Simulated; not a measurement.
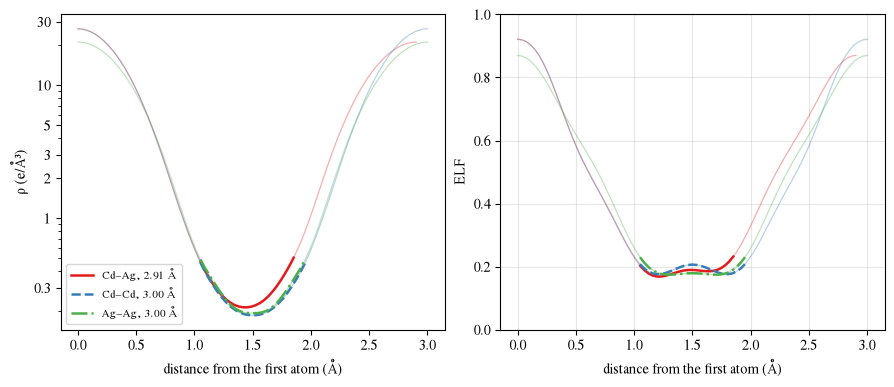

The picture shows: CdAg. Valence charge density (pseudo) and electron localisation function along straight lines between neighbouring atoms. Thin, pale parts lie inside the atomic spheres.

Space group P4/mmm; computed pressure about 8 GPa in this cell; computed without spin polarisation.

Method: DFT PBE, scalar-relativistic, plane waves, PAW.

In a PAW calculation such maps are meaningful between the atoms, not at the nuclei.

Question: Compare the contacts.

Answer: Cd–Ag (2.91 Å): the density is about 0.21 e/Å³ at the midpoint; the ELF is about 0.20 at the midpoint (no localised pair shows between them).
Cd–Cd (3.00 Å): the density is about 0.19 e/Å³ at the midpoint; the ELF is about 0.20 at the midpoint; no localised pair shows between them.
Ag–Ag (3.00 Å): ρ is about 0.19 e/Å³ halfway; the ELF is about 0.20 at the midpoint: no localised pair shows between them.

Time and hardware: the PBE single point behind this (2 atoms in its input) took 23 s of wall time on one thread of Arm Neoverse N1, with a peak memory of 0.44 GiB. The host was shared, so the time is rough. The program was a development build.
